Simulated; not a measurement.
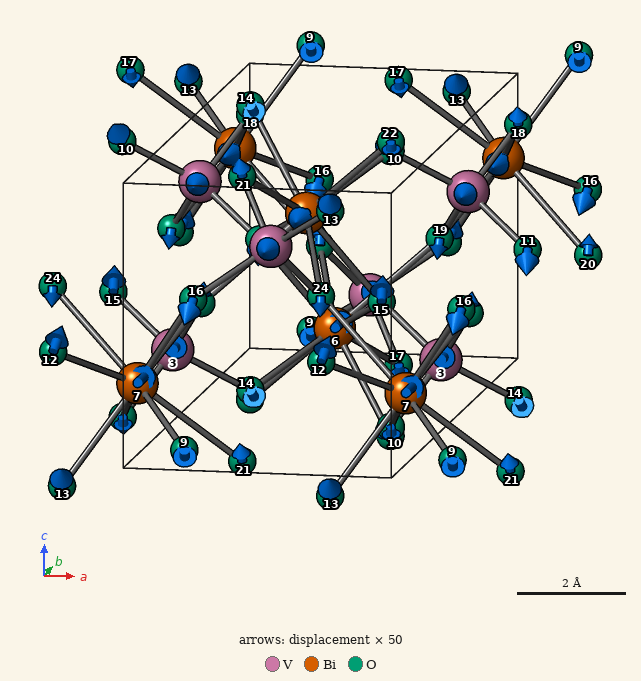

This is a relaxation of a crystal of VBiO4 (built on the database structure type). The starting structure is drawn; blue arrows show the displacements (the part carried along by the change of the cell is left out), 50 times their true length.

A ball-and-stick model of the cell of the calculation, seen slightly off an axis.

Level of theory: DFT, r2SCAN, plane waves, PAW.

Input
```yaml
crystal:
  lattice:
    - [5.0792171493, 0.0, 0.0]
    - [0.0, 12.0847681915, 0.0]
    - [0.0, 0.0, 5.3879272451]
  atoms:
    - { symbol: V, position: [0.0, 0.6075844412, 0.75] }
    - { symbol: V, position: [0.5, 0.8924155588, 0.25] }
    - { symbol: V, position: [0.0, 0.3924155588, 0.25] }
    - { symbol: V, position: [0.5, 0.1075844412, 0.75] }
    - { symbol: Bi, position: [0.0, 0.8868455559, 0.75] }
    - { symbol: Bi, position: [0.5, 0.6131544441, 0.25] }
    - { symbol: Bi, position: [0.0, 0.1131544441, 0.25] }
    - { symbol: Bi, position: [0.5, 0.3868455559, 0.75] }
    - { symbol: O, position: [0.244538757, 0.9648330429, 0.0862007632] }
    - { symbol: O, position: [0.744538757, 0.5351669571, 0.9137992368] }
    - { symbol: O, position: [0.255461243, 0.5351669571, 0.5862007632] }
    - { symbol: O, position: [0.755461243, 0.9648330429, 0.4137992368] }
    - { symbol: O, position: [0.755461243, 0.0351669571, 0.9137992368] }
    - { symbol: O, position: [0.255461243, 0.4648330429, 0.0862007632] }
    - { symbol: O, position: [0.744538757, 0.4648330429, 0.4137992368] }
    - { symbol: O, position: [0.244538757, 0.0351669571, 0.5862007632] }
    - { symbol: O, position: [0.6466155902, 0.8073148708, 0.0450433928] }
    - { symbol: O, position: [0.1466155902, 0.6926851292, 0.9549566072] }
    - { symbol: O, position: [0.8533844098, 0.6926851292, 0.5450433928] }
    - { symbol: O, position: [0.3533844098, 0.8073148708, 0.4549566072] }
    - { symbol: O, position: [0.3533844098, 0.1926851292, 0.9549566072] }
    - { symbol: O, position: [0.8533844098, 0.3073148708, 0.0450433928] }
    - { symbol: O, position: [0.1466155902, 0.3073148708, 0.4549566072] }
    - { symbol: O, position: [0.6466155902, 0.1926851292, 0.5450433928] }
kpoints:
  mp_grid: { grid: [4, 2, 4] }
hamiltonian:
  xc: r2scan
scf:
  occupations: { method: fermi_dirac, width: 0.02 }
relax:
  f_tol: 0.005
  cell: {}
```

Q: Describe the change and its energy.

A: The largest moves relative to the cell, 0.020 Å, are those of Bi5, Bi6, Bi7 and Bi8. Bi6 goes along +b. Largest moves by element: Bi 0.020 Å, O 0.013 Å, V 0.013 Å. Cell: a 5.079 → 5.023 Å (−1.1 %), b 12.085 → 11.980 Å (−0.9 %), c 5.388 → 5.306 Å (−1.5 %). Volume −3.5 %. Some distances before and after: Bi5–O17 2.583 → 2.538 Å, Bi5–O18 2.698 → 2.660 Å, Bi5–O12 2.390 → 2.364 Å, V1–O10 1.797 → 1.780 Å. The space group stays Pbcn (No. 60). After 8 accepted moves (10 points after the start) the energy has fallen by 6.1 meV per atom. Largest force component: 0.27 eV/Å at the start, 0.00099 eV/Å at the end. The pressure goes from −4.62 to 0.01 GPa. The line search rejected the trial step at point 1 of the run, counted from 0. The SCF was repeated once at an unchanged geometry on a basis and grid sized afresh for the cell, which shifted the energy by 0.3 meV per atom at most.

Timing: the r2SCAN relaxation behind this (24 atoms in its input) needed 52 s (wall time) on one NVIDIA H100 GPU, with 4 threads of AMD EPYC 7R13 (Zen 3). The host was shared, so the time is rough. The program was a development build.
